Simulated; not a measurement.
**Geometry relaxation, with input and output: WS₄**

System: WS₄ (slab, 5 atoms in the cell).
Method: DFT PBEsol, scalar-relativistic, plane waves, PAW, no spin polarisation.

The structure derives from a Materials Project entry. The input holds or restrains some coordinates. It belongs to a series of runs on one base structure; here: clean slab, lower half held.

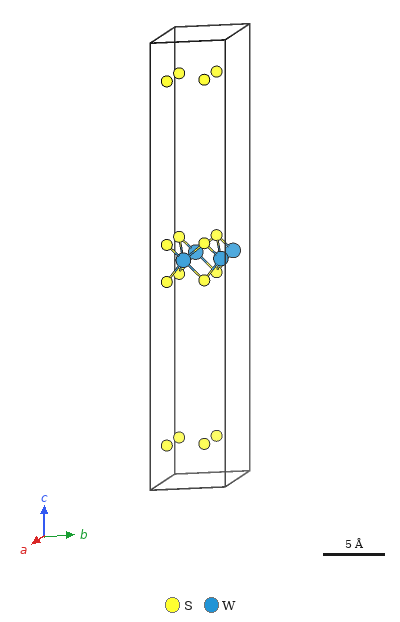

Fig. 1: The starting structure (ball-and-stick view of the 2 × 2 repeat of the cell, with the vacuum cut short, seen slightly off an axis). An atom can appear more than once, as a periodic image.

Input:
```yaml
crystal:
  lattice:
    - [3.1457762193, 0.0, 0.0]
    - [-1.5728881097, 2.7243221206, 0.0]
    - [0.0, 0.0, 47.7730412044]
  atoms:
    - { symbol: S, position: [0.6666666667, 0.3333333333, 0.1779246158] }
    - { symbol: S, position: [0.6666666667, 0.3333333333, 0.4672011572] }
    - { symbol: W, position: [0.3333333333, 0.6666666667, 0.5] }
    - { symbol: S, position: [0.6666666667, 0.3333333333, 0.5327988428] }
    - { symbol: S, position: [0.6666666667, 0.3333333333, 0.8220753842] }
basis:
  ecutwfc: 420
kpoints:
  mp_grid: { grid: [9, 9, 1] }
hamiltonian:
  xc: pbesol
scf:
  occupations: { method: gaussian, width: 0.05 }
output:
  forces: true
  eigenvalues: true
  write_density: true
  write_potential: true
  elf: true
  volumetric_format: npy
relax:
  adjacent_minimum: "off"
  f_tol: 0.03
  max_steps: 70
  constraints: [{ sites: [0, 1] }]
efield:
  axis: 3
  dipole_correction: true
  ramp_width: 0.04
```

Launched with:
```bash
dft run input.yaml --threads 2 --pin off --max-ram 5120MiB --backend cpu --events-out ev --progress --plain --runs-dir out
```

The program's output:
```
Engine: dft, x86_64-unknown-linux-gnu
Pseudopotentials: kind: paw
Pseudopotential: S, paw, valence charge 6, recommended cutoff 420 eV (normal), S.paw
Pseudopotential: W, paw, valence charge 14, recommended cutoff 420 eV (normal), W.paw
Functional definition: PBEsol
  exchange = pbesol_x
  correlation = pbesol_c
Crystal: 5 atoms, lattice volume = 409.420 Å³
Basis set: ecut = 420 eV, 7911 PW (Γ), exchange–correlation on 48×48×640 points (8 copies of the dense FFT grid, shifted against one another)
Bands: 24, of which v1, the nominal top of the filled ones, is band 19 counted from 1 (18 counted from 0)
Symmetry: 6 space group operations
k-points: 12 of 81 (time reversal used)
Non-local potential: S, projectors of the file, l = 0: 2, l = 1: 2, l = 2: 2
Non-local potential: W, projectors of the file, l = 0: 3, l = 1: 2, l = 2: 2, l = 3: 1
PAW form: soft (Blöchl's): semilocal exchange-correlation on the pseudo side does not see the compensation charge
PAW frozen core: S, regenerated for the run's functional, and the local potential with it (the file was generated under x = pbe(κ = 0.804, μ = 0.2195149727645171), c = pbe(β = 0.06672455060314922))
PAW frozen core: W, regenerated for the run's functional, and the local potential with it (the file was generated under x = pbe(κ = 0.804, μ = 0.2195149727645171), c = pbe(β = 0.06672455060314922))
PAW one-centre angular grid: S, 110 points (default); XC on 64 Gauss nodes
PAW one-centre angular grid: W, 590 points (default); XC on 64 Gauss nodes
Initial density: superposition of atomic densities (neutral atoms: chi_scale 0, normalization atom), corrected by the library's trained network
Initial wavefunctions: pseudopotential atomic-orbital guess
Functional: x = pbesol(κ = 0.804, μ = 0.12345679012345678), c = pbesol(β = 0.046)
SCF iter   1: F=—  HF=-13795.161889 eV  |F-HF|=—  |Δ(HF+E_count)|=         —  Δρ=1.80e-2  dr2=1.08e2  ethr=1.77e-3  p=0.000 e·Å  D=5.77e-14 V/Å  ΔV_dip=-0.00 eV  dr2_dipole=1.28e-7  V_vac-E_F(+/−)=6.93/6.93 eV  ⟨swp⟩=9.7  Hψ=1664  notcnv=0
efield: sawtooth ramp at fractional position 0.9800 (placed from the atoms, in the widest stretch of the axis that holds none; the zero of the levels goes with the place), width 0.0400; the density the first Hamiltonian is built on has a dipole p = 0.000 e·Å; the dipole correction subtracts the counter field D = 5.77e-14 V/Å, which shifts the + side's vacuum level by -0.00 eV against the − side's; the planar-averaged density in the ramp window peaks in size at 1.0e-5 e/Å³
preconditioner: auto → LDOS  [metal: Δε(μ)=0.018 eV  Ē_g=7.218 eV  σ=0.050 eV  W_gap=0.20  n_scr=26 (ndim 8)  ℏωp=10.1 eV  f_vac=0.681  D(μ)=12.39/eV (n_scr^D=76)  β→1.0]
SCF iter   2: F=—  HF=-13794.855987 eV  |F-HF|=—  |Δ(HF+E_count)|=   3.06e-1  Δρ=1.25e-2  dr2=1.11e1  ethr=1.77e-3  p=0.000 e·Å  D=1.28e-6 V/Å  ΔV_dip=-0.00 eV  dr2_dipole=9.31e-8  V_vac-E_F(+/−)=7.04/7.04 eV  ⟨swp⟩=2.0  Hψ=414  notcnv=0  defer=12
SCF iter   3: F=—  HF=-13794.741908 eV  |F-HF|=—  |Δ(HF+E_count)|=   1.14e-1  Δρ=5.08e-3  dr2=8.84e0  ethr=1.77e-3  p=0.000 e·Å  D=1.29e-6 V/Å  ΔV_dip=-0.00 eV  dr2_dipole=6.17e-7  V_vac-E_F(+/−)=7.03/7.03 eV  ⟨swp⟩=1.0  Hψ=276  notcnv=0  defer=12
SCF iter   4: F=—  HF=-13794.696718 eV  |F-HF|=—  |Δ(HF+E_count)|=   4.52e-2  Δρ=1.87e-3  dr2=8.91e-1  ethr=1.77e-3  p=0.000 e·Å  D=7.21e-7 V/Å  ΔV_dip=-0.00 eV  dr2_dipole=1.35e-6  V_vac-E_F(+/−)=7.05/7.05 eV  ⟨swp⟩=1.1  Hψ=331  notcnv=0  defer=9
SCF iter   5: F=—  HF=-13794.691466 eV  |F-HF|=—  |Δ(HF+E_count)|=   5.25e-3  Δρ=9.86e-4  dr2=2.25e-1  ethr=1.77e-3  p=0.000 e·Å  D=2.53e-7 V/Å  ΔV_dip=-0.00 eV  dr2_dipole=3.53e-7  V_vac-E_F(+/−)=7.04/7.04 eV  ⟨swp⟩=1.0  Hψ=331  notcnv=0  defer=3
SCF iter   6: F=—  HF=-13794.688245 eV  |F-HF|=—  |Δ(HF+E_count)|=   3.22e-3  Δρ=6.76e-4  dr2=7.65e-2  ethr=5.92e-4  p=-0.000 e·Å  D=-3.44e-7 V/Å  ΔV_dip=0.00 eV  dr2_dipole=4.40e-9  V_vac-E_F(+/−)=7.03/7.03 eV  ⟨swp⟩=1.0  Hψ=277  notcnv=0  defer=11
SCF iter   7: F=—  HF=-13794.687736 eV  |F-HF|=—  |Δ(HF+E_count)|=   5.09e-4  Δρ=5.88e-4  dr2=7.98e-2  ethr=2.01e-4  p=-0.000 e·Å  D=-2.11e-7 V/Å  ΔV_dip=0.00 eV  dr2_dipole=2.07e-9  V_vac-E_F(+/−)=7.03/7.03 eV  ⟨swp⟩=1.0  Hψ=277  notcnv=0  defer=11
SCF iter   8: F=—  HF=-13794.686903 eV  |F-HF|=—  |Δ(HF+E_count)|=   8.33e-4  Δρ=3.19e-4  dr2=2.39e-2  ethr=2.01e-4  p=-0.000 e·Å  D=-1.86e-7 V/Å  ΔV_dip=0.00 eV  dr2_dipole=1.11e-9  V_vac-E_F(+/−)=7.03/7.03 eV  ⟨swp⟩=1.0  Hψ=277  notcnv=0  defer=11
SCF iter   9: F=—  HF=-13794.686532 eV  |F-HF|=—  |Δ(HF+E_count)|=   3.71e-4  Δρ=9.69e-5  dr2=2.77e-4  ethr=6.28e-5  p=0.000 e·Å  D=5.22e-8 V/Å  ΔV_dip=-0.00 eV  dr2_dipole=6.23e-9  V_vac-E_F(+/−)=7.02/7.02 eV  ⟨swp⟩=1.0  Hψ=277  notcnv=0  defer=11
SCF iter  10: F=—  HF=-13794.686471 eV  |F-HF|=—  |Δ(HF+E_count)|=   6.14e-5  Δρ=1.17e-4  dr2=1.07e-3  ethr=7.29e-7  p=-0.000 e·Å  D=-1.53e-7 V/Å  ΔV_dip=0.00 eV  dr2_dipole=5.97e-8  V_vac-E_F(+/−)=7.02/7.02 eV  ⟨swp⟩=2.0  Hψ=408  notcnv=0  defer=11
SCF iter  11: F=—  HF=-13794.686452 eV  |F-HF|=—  |Δ(HF+E_count)|=   1.85e-5  Δρ=1.76e-5  dr2=5.04e-5  ethr=7.29e-7  p=0.000 e·Å  D=8.34e-8 V/Å  ΔV_dip=-0.00 eV  dr2_dipole=2.19e-8  V_vac-E_F(+/−)=7.02/7.02 eV  ⟨swp⟩=1.0  Hψ=277  notcnv=0  defer=11
SCF iter  12: F=-13794.686447 eV  HF=-13794.686452 eV  |F-HF|=4.68e-6  |Δ(HF+E_count)|=   7.08e-7  Δρ=5.99e-6  dr2=4.72e-6  ethr=5.92e-8  p=-0.000 e·Å  D=-1.07e-7 V/Å  ΔV_dip=0.00 eV  dr2_dipole=3.88e-8  V_vac-E_F(+/−)=7.02/7.02 eV  ⟨swp⟩=16.8  Hψ=2738  notcnv=0
SCF 1 converged in 12 iterations: F = -13794.686447 eV  dr2 = 4.72e-6
  greatest PAW one-centre occupation: 1.000 electrons in one spin orbital (limit 2), on the W atom at site 2 (counted from 0), in its partial waves of l = 0
relax step   1: F+E_penalty+E_count = -13794.68644686 eV  Δ(F+E_penalty+E_count) = +0.000e0 eV  max|allowed force component| = 7.961e-3 eV/Å  Δτ_max = 0.0000 Å  (12 SCF iters, dr2 threshold 2.25e-5 eV, accepted)
Initial density: handed on by an earlier stage of this run
Initial wavefunctions: those handed on with the density
iter 1 solved again at ethr=1.23e-8 eV; its pass at ethr=3.10e-3 eV (dr2=4.68e-6 eV) is discarded
SCF iter   1: F=—  HF=-13794.686461 eV  |F-HF|=—  |Δ(HF+E_count)|=         —  Δρ=6.05e-6  dr2=4.67e-6  ethr=1.23e-8  p=-0.000 e·Å  D=-1.07e-7 V/Å  ΔV_dip=0.00 eV  dr2_dipole=3.84e-8  V_vac-E_F(+/−)=7.02/7.02 eV  ⟨swp⟩=1.0  Hψ=864  notcnv=0
efield: sawtooth ramp at fractional position 0.9800 (handed on by an earlier solve), width 0.0400; the density the first Hamiltonian is built on has a dipole p = -0.000 e·Å; the dipole correction subtracts the counter field D = -1.07e-7 V/Å, which shifts the + side's vacuum level by +0.00 eV against the − side's; the planar-averaged density in the ramp window peaks in size at 6.7e-7 e/Å³
preconditioner: auto → LDOS  [metal: Δε(μ)=0.041 eV  Ē_g=7.201 eV  σ=0.050 eV  W_gap=0.44  n_scr=26 (ndim 8)  ℏωp=10.1 eV  f_vac=0.680  D(μ)=13.05/eV (n_scr^D=102)  β→1.0]
SCF iter   2: F=—  HF=-13794.686452 eV  |F-HF|=—  |Δ(HF+E_count)|=   9.35e-6  Δρ=5.90e-6  dr2=6.17e-7  ethr=1.23e-8  p=0.000 e·Å  D=1.83e-7 V/Å  ΔV_dip=-0.00 eV  dr2_dipole=1.53e-7  V_vac-E_F(+/−)=7.02/7.02 eV  ⟨swp⟩=1.3  Hψ=288  notcnv=0
SCF iter   3: F=—  HF=-13794.686452 eV  |F-HF|=—  |Δ(HF+E_count)|=   2.52e-8  Δρ=4.41e-6  dr2=3.65e-7  ethr=2.63e-10  p=-0.000 e·Å  D=-1.36e-7 V/Å  ΔV_dip=0.00 eV  dr2_dipole=5.17e-8  V_vac-E_F(+/−)=7.02/7.02 eV  ⟨swp⟩=12.2  Hψ=2381  notcnv=0
SCF iter   4: F=-13794.686451 eV  HF=-13794.686451 eV  |F-HF|=3.27e-8  |Δ(HF+E_count)|=   3.11e-8  Δρ=1.23e-6  dr2=2.99e-8  ethr=2.63e-10  p=-0.000 e·Å  D=-6.54e-8 V/Å  ΔV_dip=0.00 eV  dr2_dipole=7.74e-9  V_vac-E_F(+/−)=7.02/7.02 eV  ⟨swp⟩=9.4  Hψ=2234  notcnv=0
SCF 2 converged in 4 iterations: F = -13794.686451 eV  dr2 = 2.99e-8
relax step   2: F+E_penalty+E_count = -13794.68645145 eV  Δ(F+E_penalty+E_count) = -4.585e-6 eV  max|allowed force component| = 8.269e-3 eV/Å  Δτ_max = 0.0000 Å  (4 SCF iters, accepted)
```

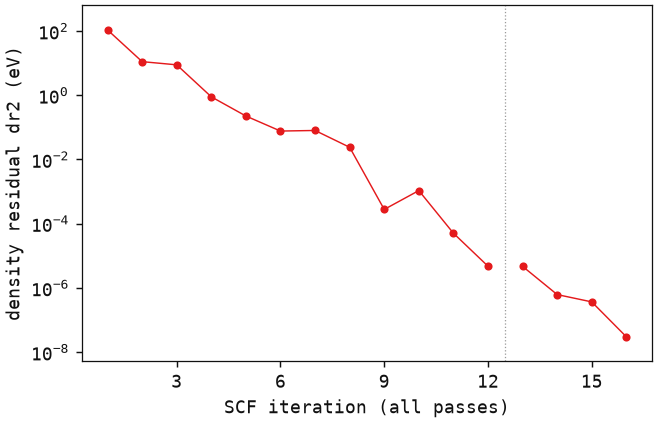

Fig. 2: Convergence of the self-consistent field: density residual dr2 against the SCF iteration. The dotted lines part the SCF passes of the relaxation: geometry steps, rejected trials and re-solves on a re-selected basis. The passes take 12 and 4 iterations.

```
WARN: The output density's exchange-correlation potential varies sharply where the density is thin. Do not read a vacuum level from v_tot or v_xc, or from such a field of the output density. On a cell that repeats whose density bears no net charge and no dipole along the vacuum's axis use v_es (v_loc + v_h of the components); under efield.dipole_correction with no amplitude use v_es + v_field, which holds any external_charges[].barrier, or the levels of the report's work_function block, which leave it out; under a non-zero efield.amplitude the vacuum is tilted and has no level; on a cell that repeats and bears such a dipole with no correction it is tilted too, and efield.dipole_correction with no amplitude gives each side of its ramp a level where efield: is served; in a cell that repeats whose density bears a net charge (total_charge, or a fill off its count) it is curved and has none; of a slab under crystal.periodic whose density bears no net charge use v_es, which has a level on each side, short of where the two are joined; of another it falls or rises all the way out and has none; of a slab beside external_charges read slab_vacuum_level instead, which it has where they leave it neutral. The grid or the basis barely resolves most such structure, and the values can differ between equally converged runs; as a rule a tighter scf.convergence.dr2_threshold does not remove it. Where the density itself ripples (under the LDA too) a higher basis.ecutwfc lessens it. The files hold the spikes' plane waves up to the density's cutoff. Files: v_tot_of_output_density and the like, and their columns of v_z.tsv (output.write_potential); v_xc_of_output_density and the like, and their columns of v_comp_z.tsv (output.write_potential_components). Measured: with its Gaussian average of σ = 0.25 Å subtracted twice, the exchange-correlation potential is over 0.1 eV at 2 of the grid points where the equally averaged density (valence and model cores) is under 1e-3 e/Å³, and 0.102 eV at the most among them, at an averaged density of 1.1e-8 e/Å³. See output.write_potential in the manual, Limitations
SCF converged after 4 iterations
Free energy (F): -13794.686451 eV
Harris-Foulkes:  -13794.686451 eV  (|F-HF|=3.27e-8)
Internal energy: -13794.670127 eV  (E = F + TS)
E sigma→0 (E₀):  -13794.678289 eV
Entropy (-TS):   -0.016325 eV (-3.265 meV/atom)
Fermi energy:    -3.202997 eV
Dipole field:    D = -0.000083 V/Å  (p = -0.000187 e·Å, saw-weighted, corrected)
Work function:   Φ+ = 7.0211 eV   Φ− = 7.0171 eV
Levels:          The Fermi level and band energies are counted from a zero that moves with the ramp; work functions are not
--- Per-component energies (eV) ---
  E_band       = -651.879353
  E_kinetic    = 864.099629
  E_local      = -36040.755939  (includes V_loc(G=0)·N_el)
  E_nonlocal   = 118.614870
  E_hartree    = 17565.370192
  E_xc         = -641.841498
  E_vxc        = -577.599407  (∫ρ·V_xc dr)
  E_paw        = -10772.172998  (= ΣΔE_a)
  E_vpaw       = -146.953215  (= ΣTr[D̂ρ^β])
  E_aug_tail   = -0.000062  (compensation charges beyond the density's cutoff)
  E_efield     = 0.000000  (sawtooth field / dipole correction)
  E_vefield    = 0.000000  (∫n·V_field dr)
  E_ewald      = 15111.546090
  E_core_change = 0.469589  (= ΣΔE_core)
  E_smearing   = -0.016325  (= −TS)
  E_closure    = -0.000000  (closes the sum)
  Σ components = -13794.686451   (vs F -13794.686451, Δ=0.00e0)
--- Forces (eV/Å), atoms counted from 1 ---
  atom   1  S      0.00000000    -0.00000000     0.00029729
  atom   2  S     -0.00000000    -0.00000000    -0.00826913
  atom   3  W      0.00000000     0.00000000    -0.00000012
  atom   4  S      0.00000000     0.00000000     0.00826917
  atom   5  S     -0.00000000     0.00000000    -0.00029738
  max |Σ_I F_I| component: 1.73e-7 eV/Å
--- Band table (eV; the first three rows and the last of 12) ---
  k-point 0: bands = ["-77.0764", "-41.3875", "-41.1946", "-41.1946", "-18.1196", "-16.4158", "-15.5366", "-15.5366", "-9.7161", "-6.0855", "-6.0855", "-5.3882", "-4.8700", "-4.8700", "-4.7960", "-4.7960", "-3.3405", "-1.3253", "-1.3253", "-1.3253", "-1.3253", "-0.2355", "-0.2355", "-0.0575"]
  k-point 1: bands = ["-77.0741", "-41.3792", "-41.2404", "-41.2052", "-17.9063", "-16.3380", "-15.3858", "-15.3858", "-9.4660", "-6.6037", "-6.0014", "-5.8759", "-5.1152", "-4.7237", "-4.7237", "-4.5620", "-3.4437", "-2.1174", "-2.1174", "-1.5001", "-1.5001", "-0.5372", "-0.3806", "-0.2428"]
  k-point 2: bands = ["-77.0681", "-41.3580", "-41.3548", "-41.2319", "-17.3241", "-16.1270", "-14.9645", "-14.9644", "-8.9013", "-7.5808", "-6.9338", "-5.7526", "-5.3401", "-4.7678", "-4.3181", "-4.3181", "-3.9652", "-3.7818", "-3.7818", "-1.8984", "-1.8984", "-0.9210", "-0.5444", "-0.1278"]
  k-point 11: bands = ["-77.0538", "-41.4794", "-41.4415", "-41.3069", "-15.5083", "-15.4440", "-13.5951", "-13.5951", "-9.1545", "-8.6961", "-7.8264", "-7.1166", "-6.5278", "-5.6142", "-5.4335", "-5.4335", "-5.4335", "-5.4335", "-3.2309", "-3.0561", "-3.0561", "-1.2952", "0.0868", "0.9394"]
--- Relaxed structure (2 steps of the walk, 2 accepted, 0 SCFs on fresh bases) ---
  F+E_penalty+E_count = -13794.68645145 eV   max|allowed force component| = 8.269e-3 eV/Å
  atoms:
    - { symbol: S, position: [0.6666666666666667, 0.33333333333333337, 0.17792461580000005] }
    - { symbol: S, position: [0.6666666666666667, 0.33333333333333337, 0.4672011572000001] }
    - { symbol: W, position: [0.3333333333333334, 0.6666666666666667, 0.5000000000000001] }
    - { symbol: S, position: [0.6666666666666667, 0.33333333333333337, 0.5327988428000001] }
    - { symbol: S, position: [0.6666666666666667, 0.33333333333333337, 0.8220753842000003] }
```

Trajectory as extended XYZ (Å, eV, eV/Å), 2 frames, from step=1 to step=2:
```
5
Lattice="3.1458 0.0000 0.0000 -1.5729 2.7243 0.0000 0.0000 0.0000 47.7730" Properties=species:S:1:pos:R:3:forces:R:3 step=1 energy=-13794.68645
S     1.5729    0.9081    8.5000    0.0000   0.0000   0.0003
S     1.5729    0.9081   22.3196    0.0000   0.0000  -0.0080
W     0.0000    1.8162   23.8865    0.0000   0.0000   0.0000
S     1.5729    0.9081   25.4534    0.0000   0.0000   0.0080
S     1.5729    0.9081   39.2730    0.0000   0.0000  -0.0003
5
Lattice="3.1458 0.0000 0.0000 -1.5729 2.7243 0.0000 0.0000 0.0000 47.7730" Properties=species:S:1:pos:R:3:forces:R:3 step=2 energy=-13794.68645
S     1.5729    0.9081    8.5000    0.0000   0.0000   0.0003
S     1.5729    0.9081   22.3196    0.0000   0.0000  -0.0083
W     0.0000    1.8162   23.8865    0.0000   0.0000   0.0000
S     1.5729    0.9081   25.4534    0.0000   0.0000   0.0083
S     1.5729    0.9081   39.2730    0.0000   0.0000  -0.0003
```

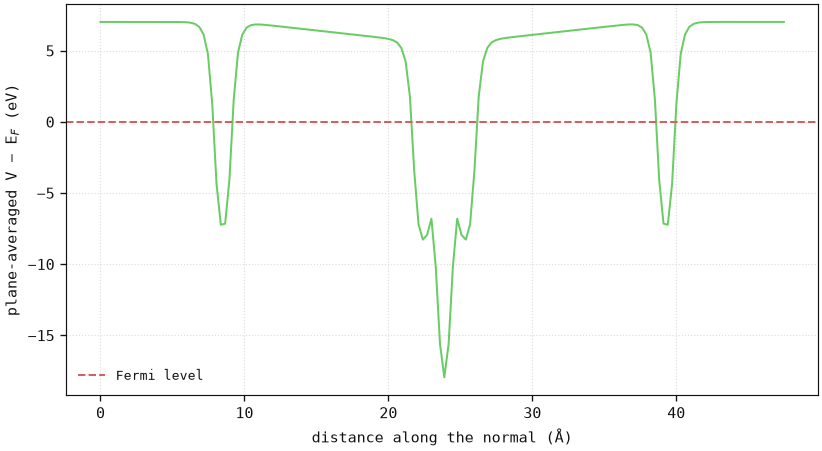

Fig. 3: Plane average of the electrostatic potential energy of an electron across the cell, from the Fermi level. The vacuum level lies 7.02 eV above the Fermi level.

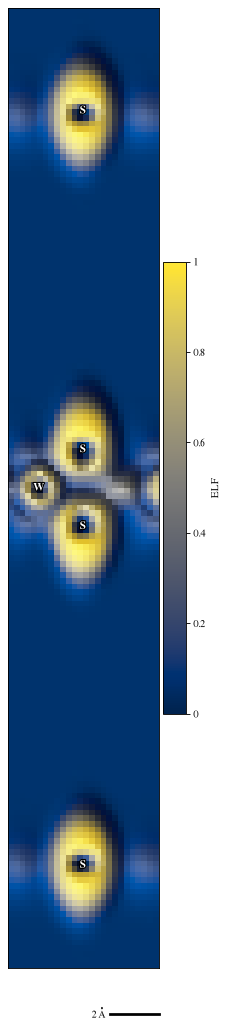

Fig. 4: Electron localisation function on the (110) plane of the calculation cell, a cut from vacuum to vacuum. W–S (2.40 Å): the ELF is about 0.50 at the midpoint. The strong features right at W lie inside the PAW spheres (semicore, d or f shells) and say nothing about bonding. In a PAW calculation such maps are meaningful between the atoms, not at the nuclei.

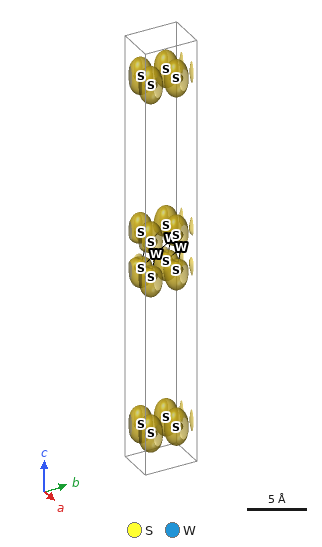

Fig. 5: Isosurface of the electron localisation function at 0.7 (yellow), seen slightly off an axis. Only the valence region is drawn (cores and ρ < 0.01 e/Å³ removed). Sticks mark near contacts. Along the contacts the grid gives the following. W–S (2.40 Å): the ELF is about 0.50 at the midpoint.

Key numbers:

```csv
quantity,value
outcome,converged under the restraints of the input
electrons treated,38
free energy,−13794.6865 eV
"work function, top face",7.02 eV
"work function, bottom face",7.02 eV
Fermi energy,−3.203 eV
gap on the k-point mesh,none (metallic)
final volume,409.42 Å³
work function (upper face),7.02 eV
"largest force (length of the vector) at the end, held atoms and coordinates included",0.008 eV/Å
hardware,"2 threads of AMD EPYC (Zen 5), 32 GiB of memory available, shared host"
wall time,5 s (CPU time 9.6 s)
peak memory,0.65 GiB
```

Remarks:

Warnings of the run: the exchange-correlation potential is rough where the density is thin. Spin–orbit coupling is left out, which matters for W.
